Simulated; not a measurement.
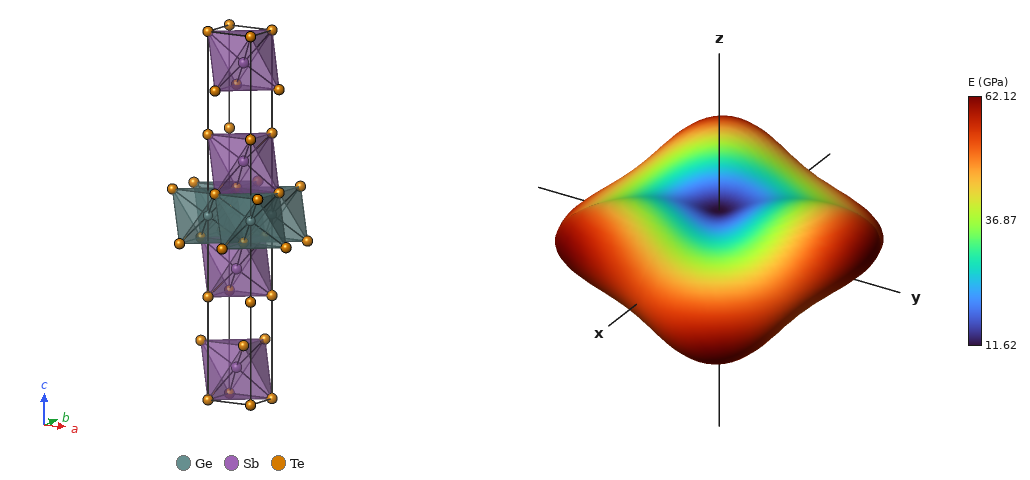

Caption: Young's modulus as a surface whose radius and colour give its value in each direction for GeSb₄Te₇, space group P-3m1 (No. 164). The cell is drawn beside the plot.

Over all directions E runs from 11.6 to 62.1 GPa, a ratio of 5.3, a strong anisotropy. E is 54.2 GPa along x, 54.2 GPa along y and 11.6 GPa along z, and 24.7 GPa along the body diagonal x + y + z. The Hill averages are K = 18.6 GPa and G = 14.1 GPa, Poisson's ratio 0.20; K/G = 1.32.

Method: elastic stress-strain coefficients at zero temperature from small strains of the given cell, Voigt order xx yy zz yz xz xy, Cartesian axes of the cell vectors; plane waves with PAW datasets, Γ-centred k mesh. Level: PBE, no spin polarisation.

```json
{"setting": "wave cutoff", "value": "420 eV"}
{"setting": "k mesh", "value": "12×12×2"}
{"setting": "occupations", "value": "fixed"}
{"setting": "ions", "value": "relaxed"}
{"setting": "strain amplitude", "value": "0.002"}
```

Structure:
```
CELL_PARAMETERS angstrom
4.32047 0.00000 0.00000
-2.16024 3.74164 0.00000
0.00000 0.00000 24.56987
ATOMIC_POSITIONS crystal
Ge 0.00000 0.00000 0.50000
Sb 0.66667 0.33333 0.91871
Sb 0.33333 0.66667 0.34880
Sb 0.33333 0.66667 0.08129
Sb 0.66667 0.33333 0.65120
Te 0.33333 0.66667 0.84919
Te 0.66667 0.33333 0.15081
Te 0.00000 0.00000 0.72045
Te 0.66667 0.33333 0.43103
Te 0.33333 0.66667 0.56897
Te 0.00000 0.00000 0.00000
Te 0.00000 0.00000 0.27955
```

Caveats: a crossing between the sampled k points may be missed; weakly bound, no dispersion correction.

A run of the PBE elastic-constant calculation behind this (12 atoms in its input) took 15 min of wall time on 4 threads of Intel Xeon 6975P-C (Granite Rapids), with a peak memory of 3.4 GiB. Launch command: `dft run input.yaml --threads 4 --pin off --max-ram 12288MiB --backend cpu --events-out ev --progress --plain --runs-dir out`. The host was shared, so the time is rough. The program was a development build.
